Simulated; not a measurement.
# CrB2 (P6/mmm): settings compared

One crystal, CrB2, is run at these levels: BLYP+D3(BJ), BLYP+D4; tasks: relaxation of cell and atoms.

All numbers are computed with an electronic-structure code; they aren't measurements. Logs are shortened: lines on timing, memory, paths and dates and some standing lists are left out, and cuts for length are marked.

### Step 1. The crystal as given

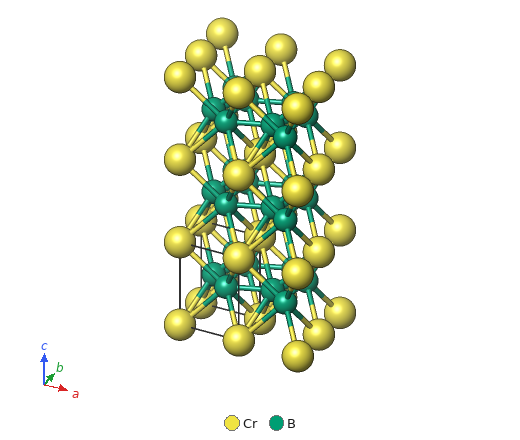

The structure, seen slightly off an axis (chromium yellow, boron teal).

### Step 2. Relaxation of cell and atoms, BLYP+D3(BJ), collinear spin, ferromagnetic start

The input, input.yaml:

```yaml
crystal:
  lattice:
    - [2.97, 0.0, 0.0]
    - [-1.485, 2.5720954492, 0.0]
    - [0.0, 0.0, 3.07]
  atoms:
    - { symbol: Cr, position: [0.0, 0.0, 0.0], spin: 3.0 }
    - { symbol: B, position: [0.6666666667, 0.3333333333, 0.5] }
    - { symbol: B, position: [0.3333333333, 0.6666666667, 0.5] }
hamiltonian:
  xc: blyp
  pseudopotentials: { kind: paw }
  dispersion: d3bj
magnetization:
  spin_polarized: true
kpoints:
  mp_grid: { grid: [10, 10, 9] }
scf:
  occupations: { method: fermi_dirac, width: 0.05 }
output:
  forces: true
  stress: true
  write_density: true
  write_potential: true
  elf: true
  volumetric_format: npy
relax:
  f_tol: 0.01
  max_steps: 40
  cell: { stress_tol: 0.05 }
```

Potentials or basis: built-in PAW.

Run with:

```console
> dft run input.yaml --threads 2 --pin off --max-ram 5632MiB --backend cpu --events-out ev --progress --plain --runs-dir out
```

Output:

```text
Warning: RAYON_NUM_THREADS=2 ignored (pool sized by the plan → 2); use --threads N
Engine: dft, x86_64-unknown-linux-gnu
Pseudopotentials: kind: paw
Pseudopotential: Cr, paw, valence charge 14, recommended cutoff 420 eV (normal), Cr.paw
Pseudopotential: B, paw, valence charge 3, recommended cutoff 420 eV (normal), B.paw
Functional definition: BLYP
  parameter beta = 0.0042
  parameter a = 0.04918
  parameter b = 0.132
  parameter c = 0.2533
  parameter d = 0.349
  exchange = b88_x(beta = beta)
  correlation = lyp_c(a = a, b = b, c = c, d = d)
Crystal: 3 atoms, lattice volume = 23.452 Å³
Basis set: ecut = 420 eV, 443 PW (Γ), exchange–correlation on 40×40×48 points (8 copies of the dense FFT grid, shifted against one another)
Bands: 16, of which v1, the nominal top of the filled ones, is band 10 counted from 1 (9 counted from 0)
Symmetry: 24 space group operations
Space group: P6/mmm (ITA 191), of the structure as read, at distance tolerance 2.9e-5 Å
Magnetic group: BNS 191.233 (UNI 1463), of the structure as read, at distance tolerance 2.9e-5 Å
k-points: 70 of 900
Non-local potential: Cr, projectors of the file, l = 0: 3, l = 1: 2, l = 2: 3, l = 3: 1
Non-local potential: B, projectors of the file, l = 0: 2, l = 1: 2, l = 2: 1
PAW form: soft (Blöchl's): semilocal exchange-correlation on the pseudo side does not see the compensation charge
PAW frozen core: Cr, regenerated for the run's functional, and the local potential with it (the file was generated under x = pbe(κ = 0.804, μ = 0.2195149727645171), c = pbe(β = 0.06672455060314922))
PAW frozen core: B, regenerated for the run's functional, and the local potential with it (the file was generated under x = pbe(κ = 0.804, μ = 0.2195149727645171), c = pbe(β = 0.06672455060314922))
PAW one-centre angular grid: Cr, 590 points (default); XC on 64 Gauss nodes
PAW one-centre angular grid: B, 110 points (default); XC on 64 Gauss nodes
Initial density: superposition of atomic densities (chi_scale 0.1, normalization cell)
Starting moments: Σ|m| = 3 μB on 1 of 3 sites
Initial wavefunctions: pseudopotential atomic-orbital guess
Functional: x = b88, c = lyp
SCF iter   1: F=—  HF=-3704.052059 eV  |F-HF|=—  |Δ(HF+E_count)|=         —  Δρ=1.65e-1 (↑1.65e-1 ↓8.17e-2)  dr2=1.81e1  dr2_m=6.28e-1  M=1.855 μB ∫|m|=1.933 μB  β_m=0.30  ethr=3.10e-3  ⟨swp⟩=4.1  Hψ=9694  notcnv=0
Mixer restart at iter 1: flushing history
preconditioner: auto → none  [metal: Δε(μ)=0.024 eV  Ē_g=11.078 eV  σ=0.050 eV  W_gap=0.12  n_scr=8 (ndim 8)  ℏωp=26.6 eV  f_vac=0.000  D(μ)=1.77/eV (n_scr^D=20)  sad-step TF]
SCF iter   2: F=—  HF=-3701.297398 eV  |F-HF|=—  |Δ(HF+E_count)|=    2.75e0  Δρ=7.94e-2 (↑7.94e-2 ↓4.96e-2)  dr2=5.67e0  dr2_m=1.44e-1  M=1.905 μB ∫|m|=2.027 μB  β_m=0.44  ethr=3.10e-3  ⟨swp⟩=3.0  Hψ=5683  notcnv=0  defer=120
[... 109 lines left out ...]
SCF iter   5: F=—  HF=-3700.077607 eV  |F-HF|=—  |Δ(HF+E_count)|=  1.82e-12  Δρ=1.94e-7 (↑6.38e-8 ↓1.94e-7)  dr2=1.32e-11  dr2_m=1.77e-12  M=1.050 μB ∫|m|=1.089 μB  β_m=0.69  ethr=1.00e-12  ⟨swp⟩=1.1  Hψ=2249  notcnv=0
SCF iter   6: F=-3700.077607 eV  HF=-3700.077607 eV  |F-HF|=1.18e-11  |Δ(HF+E_count)|=  4.41e-11  Δρ=1.27e-7 (↑1.27e-7 ↓7.98e-8)  dr2=1.19e-11  dr2_m=1.32e-13  M=1.050 μB ∫|m|=1.089 μB  ethr=1.00e-12  ⟨swp⟩=3.5  Hψ=8585  notcnv=0
SCF 8 converged in 6 iterations: F = -3700.077607 eV  dr2 = 1.19e-11
relax step   8: F+E_penalty+E_count = -3700.07760651 eV  Δ(F+E_penalty+E_count) = +1.608e-5 eV  max|allowed force component| = 2.190e-16 eV/Å  Δτ_max = 0.0000 Å  P = -0.000 GPa  Ω = 22.374 Å³  stress off target by 1.58e-3 GPa  SCF on the basis re-selected at this cell (its energy is not comparable with the rows above)  (6 SCF iters)
basis re-selected at this cell: Δ(F+E_penalty+E_count) = +1.608e-5 eV, ΔP = -0.000 GPa vs the last step (what re-selecting the basis moved, of the pressure what is left beyond the Pulay correction that the steps carried, after the strain that the cell walked since its last selection, with what the two solves' SCF thresholds leave and, on support functions, any second-order correction that the steps lacked; it is no measure of the basis error at this ecutwfc). This SCF's stress stands 1.58e-3 GPa from its target on what of the cell is left free (relax.cell.stress_tol is 5.00e-2 GPa) and its largest allowed force component is 2.19e-16 eV/Å (relax.f_tol is 1.00e-2 eV/Å): within both
SCF converged after 6 iterations
Magnetization: 1.0495 μB (10.5248 up, 9.4752 down)
Absolute magnetization: 1.0891 μB (∫|ρ↑−ρ↓|, with the PAW one-centre terms)
Spin contamination: 0.0135 ħ² per cell (⟨S²⟩ above its minimum at these occupations)
Per-site moments (μB) at R_I (Å): [(0.9750501340911812, 0.9348016474019762), (-0.00483438893214797, 0.6957744930260977), (-0.004834388932147968, 0.6957744930260977)]
Free energy (F): -3700.077607 eV
Harris-Foulkes:  -3700.077607 eV  (|F-HF|=1.18e-11)
Internal energy: -3700.061675 eV  (E = F + TS)
E sigma→0 (E₀):  -3700.069641 eV
Entropy (-TS):   -0.015931 eV (-5.310 meV/atom)
Fermi energy:    17.781219 eV
--- Per-component energies (eV) ---
  E_band       = -113.780047
  E_kinetic    = 450.796719
  E_local      = -1429.946987  (includes V_loc(G=0)·N_el)
  E_nonlocal   = 104.386285
  E_hartree    = 630.505298
  E_xc         = -202.731844
  E_vxc        = -252.663436  (∫ρ·V_xc dr)
  E_paw        = -1366.126641  (= ΣΔE_a)
  E_vpaw       = -247.363465  (= ΣTr[D̂ρ^β])
  E_aug_tail   = 0.000399  (compensation charges beyond the density's cutoff)
  E_ewald      = -1884.693014
  E_disp       = -2.268209  (pairwise vdW)
  E_core_change = 0.016319  (= ΣΔE_core)
  E_smearing   = -0.015931  (= −TS)
  E_closure    = 0.000000  (closes the sum)
  Σ components = -3700.077607   (vs F -3700.077607, Δ=0.00e0)
--- Forces (eV/Å), atoms counted from 1 ---
  atom   1  Cr     0.00000000    -0.00000000     0.00000000
  atom   2  B      0.00000000     0.00000000    -0.00000000
  atom   3  B     -0.00000000    -0.00000000     0.00000000
  max |Σ_I F_I| component: 9.25e-18 eV/Å
--- Stress (GPa, compression-positive) ---
        0.000643      -0.000000      -0.000000
        0.000000       0.000643       0.000000
       -0.000000       0.000000      -0.001579
  P = ⅓ Tr σ = -0.0001 GPa (-0.001 kbar)
--- Band table (eV; the first three rows and the last of 140) ---
  k-point 0 ↑: bands = ["-54.6443", "-26.1399", "-25.9862", "-25.9862", "2.8642", "13.7981", "13.7981", "14.0447", "14.9385", "17.4606", "17.4606", "19.8988", "19.8988", "23.3560", "23.3560", "25.5669"]
  k-point 1 ↑: bands = ["-54.6433", "-26.1531", "-25.9850", "-25.9850", "3.0391", "13.0658", "13.9369", "13.9369", "15.5585", "17.1975", "17.1975", "19.6502", "19.6502", "23.8422", "23.8422", "25.4173"]
  k-point 2 ↑: bands = ["-54.6408", "-26.1866", "-25.9822", "-25.9822", "3.5388", "11.5241", "14.3460", "14.3460", "16.2441", "16.6459", "16.6459", "18.9706", "18.9706", "25.0202", "25.0202", "25.0991"]
  k-point 69 ↓: bands = ["-53.4914", "-25.1364", "-25.0970", "-24.9581", "7.9295", "8.9531", "11.0098", "13.3571", "13.7488", "19.2535", "19.9434", "20.3677", "20.8477", "21.4599", "24.3229", "29.1214"]
--- Relaxed structure (6 steps of the walk, 6 accepted, 2 SCFs on fresh bases) ---
  F+E_penalty+E_count = -3700.07760651 eV   max|allowed force component| = 2.190e-16 eV/Å   (the final SCF, on the basis selected at the relaxed cell)
  cell:  # Å, volume = 22.3739 Å³
    - [2.921495206137403, -2.665495678673359e-33, 1.6687857066162896e-18]
    - [-1.4607476030687014, 2.5300890655494466, -8.343928533081427e-19]
    - [1.724973777559471e-18, 2.891875519465284e-33, 3.026914856739666]
  atoms:
    - { symbol: Cr, position: [-1.1769794163783122e-34, -6.96780055306232e-35, 0.0] }
    - { symbol: B, position: [0.6666666666666666, 0.33333333333333326, 0.49999999999999994] }
    - { symbol: B, position: [0.33333333333333326, 0.6666666666666665, 0.49999999999999994] }
```

rho_z.tsv:

```text
# z_ang	rho[e/angstrom^3]	rho_spin[e/angstrom^3]
# format = dft-planar-average/11
# lattice	2.921495206	-0.000000000	0.000000000
# lattice	-1.460747603	2.530089066	-0.000000000
# lattice	0.000000000	0.000000000	3.026914857
# sites	3
# site	24	-0.000000000	-0.000000000	-0.000000000
# site	5	1.460747603	0.843363022	1.513457428
# site	5	0.000000000	1.686726044	1.513457428
0.000000	2.105536e0	1.749573e-1
0.126121	1.958063e0	1.535273e-1
0.252243	1.589077e0	1.076335e-1
0.378364	1.159191e0	6.894158e-2
0.504486	8.071671e-1	4.937219e-2
0.630607	5.902803e-1	3.878644e-2
[... 16 lines left out ...]
2.774672	1.589077e0	1.076335e-1
2.900793	1.958063e0	1.535273e-1
```

v_z.tsv:

```text
# z_ang	v_es[eV]	v_tot_up[eV]	v_tot_dn[eV]
# format = dft-planar-average/11
# xc	blyp
# density_cutoff_ev	1680
# datasets	Cr=:simpson_from_first_knot:soft:shift=-469206	B=:simpson_from_first_knot:soft:shift=-310670
# lattice	2.921495206	-0.000000000	0.000000000
# lattice	-1.460747603	2.530089066	-0.000000000
# lattice	0.000000000	0.000000000	3.026914857
# sites	3
# site	24	-0.000000000	-0.000000000	-0.000000000
# site	5	1.460747603	0.843363022	1.513457428
# site	5	0.000000000	1.686726044	1.513457428
0.000000	3.971292e0	-9.563370e0	-9.006358e0
0.126121	4.201298e0	-9.162574e0	-8.707379e0
0.252243	4.896975e0	-8.046135e0	-7.808684e0
0.378364	6.064331e0	-6.398888e0	-6.331357e0
0.504486	7.578143e0	-4.520730e0	-4.484675e0
0.630607	9.174873e0	-2.743776e0	-2.626478e0
[... 16 lines left out ...]
2.774672	4.896975e0	-8.046135e0	-7.808684e0
2.900793	4.201298e0	-9.162574e0	-8.707379e0
```

It took 11 s on 2 threads of Intel Xeon Platinum 8488C (Sapphire Rapids), shared host; peak memory 0.41 GiB.

Results:

* Free energy: -3700.0776 eV
* Relaxed volume: 7.46 Å³/atom
* Relaxed cell: a = 2.921 Å, b = 2.921 Å, c = 3.027 Å, α = 90.00°, β = 90.00°, γ = 120.00°
* Space group after relaxing: P6/mmm (No. 191)
* Energy gained by relaxing: 13.4 meV/atom
* Ionic steps: 8
* Pressure after relaxing: 0.0 GPa
* Band gap on the k mesh: none (metal or under the smearing width)
* Net moment: 1.05 μB per cell
* Absolute moment: 1.09 μB per cell
* Site moments: Cr +0.98; B -0.00 μB

Step by step:
```
step  energy change (eV)  largest force (eV/Å)  volume (Å³)
   1              0.0000                0.0000        23.45
   2             -0.0318                0.0000        22.88
   3             -0.0418                0.0000        22.35
   4             -0.0418                0.0000        22.38
   5             -0.0418                0.0000        22.38
   6             -0.0401                0.0000        22.38
   7             -0.0401                0.0000        22.37
   8             -0.0401                0.0000        22.37
```

Final structure:
```cif
data_structure
_symmetry_space_group_name_H-M 'P 1'
_symmetry_Int_Tables_number 1
_cell_length_a 2.9215
_cell_length_b 2.9215
_cell_length_c 3.0269
_cell_angle_alpha 90.000
_cell_angle_beta 90.000
_cell_angle_gamma 120.000
_cell_volume 22.37
loop_
_atom_site_label
_atom_site_type_symbol
_atom_site_fract_x
_atom_site_fract_y
_atom_site_fract_z
_atom_site_occupancy
Cr1 Cr 0.00000 0.00000 0.00000 1
B1 B 0.66667 0.33333 0.50000 1
B2 B 0.33333 0.66667 0.50000 1
```

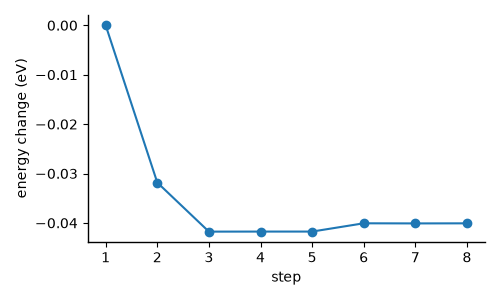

Energy along the run.

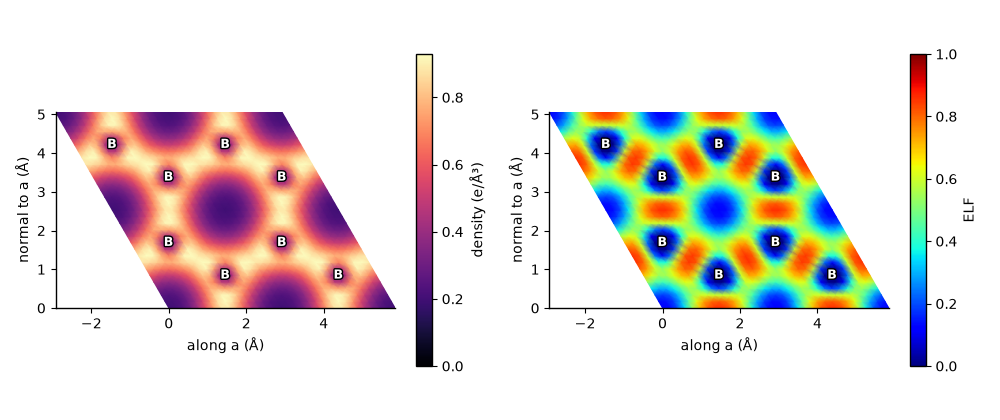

Density (left) and ELF (right) in the ab plane at z = 0.500 (fractional), which holds B. Only atoms in the plane are labelled. Both are smooth pseudo-fields of the valence electrons: close to the nuclei they are not physical.

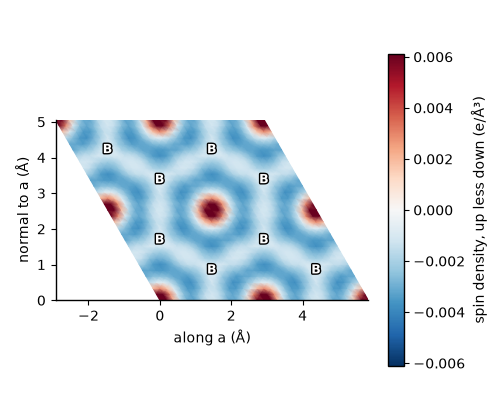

Spin density in the ab plane at z = 0.500 (fractional), which holds B.

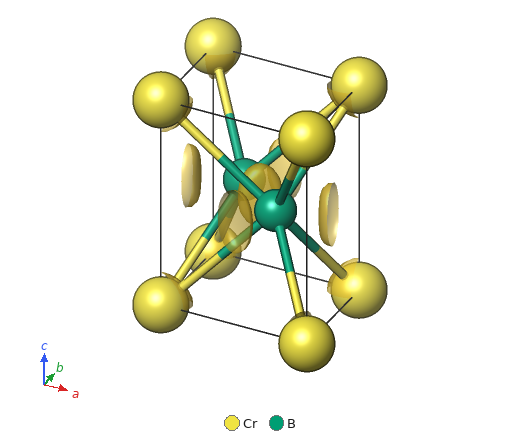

Surface of ELF = 0.80, just under the lower of the main maxima, in one cell; it is cut at the cell's faces.

ELF peaks at 0.86 on the B–B line, 0.8 Å from B.

Caveat: the plane-wave basis is chosen anew once the cell has moved, so the energies of steps on either side of that aren't comparable; the pressure holds a Pulay correction of +0.3 GPa for the finite cutoff. Zero-point motion and thermal expansion aren't in these numbers.

### Step 3. Relaxation of cell and atoms, BLYP+D4, collinear spin, ferromagnetic start

Changes to input.yaml since step 2:

```diff
@@ -12,3 +12,3 @@
   pseudopotentials: { kind: paw }
-  dispersion: d3bj
+  dispersion: d4
 magnetization:
@@ -22,6 +22,2 @@
   stress: true
-  write_density: true
-  write_potential: true
-  elf: true
-  volumetric_format: npy
 relax:
```

Potentials or basis: built-in PAW.

Run with:

```console
> dft run input.yaml --threads 2 --pin off --max-ram 5632MiB --backend cpu --events-out ev --progress --plain --runs-dir out
```

Run time: 12 s. Hardware: 2 threads of Intel Xeon Platinum 8488C (Sapphire Rapids), shared host; peak memory 0.41 GiB.

It converged, with:

```
Free energy                : -3700.1596 eV
Relaxed volume             : 7.42 Å³/atom
Relaxed cell               : a = 2.922 Å, b = 2.922 Å, c = 3.010 Å, α = 90.00°, β = 90.00°, γ = 120.00°
Space group after relaxing : P6/mmm (No. 191)
Energy gained by relaxing  : 16.1 meV/atom
Ionic steps                : 7
Pressure after relaxing    : 0.0 GPa
Net moment                 : 1.02 μB per cell
Absolute moment            : 1.06 μB per cell
Site moments               : Cr +0.95; B -0.00 μB
```

Step by step:
```tsv
step	energy change (eV)	largest force (eV/Å)	volume (Å³)
1	0.0000	0.0000	23.45
2	-0.0385	0.0000	22.81
3	-0.0502	0.0000	22.22
4	-0.0502	0.0000	22.26
5	-0.0484	0.0000	22.26
6	-0.0485	0.0000	22.25
7	-0.0484	0.0000	22.25
```

Final structure:
```
Cr B
1.0
     2.92152    0.00000    0.00000
    -1.46076    2.53011    0.00000
     0.00000    0.00000    3.01020
Cr B
1 2
Direct
  0.00000 0.00000 0.00000
  0.66667 0.33333 0.50000
  0.33333 0.66667 0.50000
```

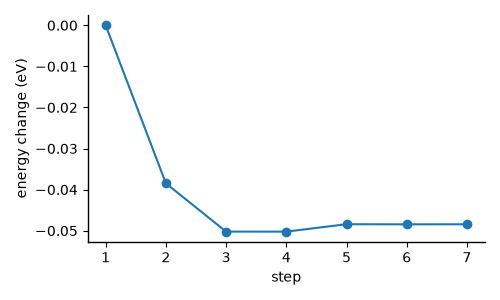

Energy along the run.

Caveat: the plane-wave basis is chosen anew once the cell has moved, so the energies of steps on either side of that aren't comparable; the pressure holds a Pulay correction of +0.3 GPa for the finite cutoff.
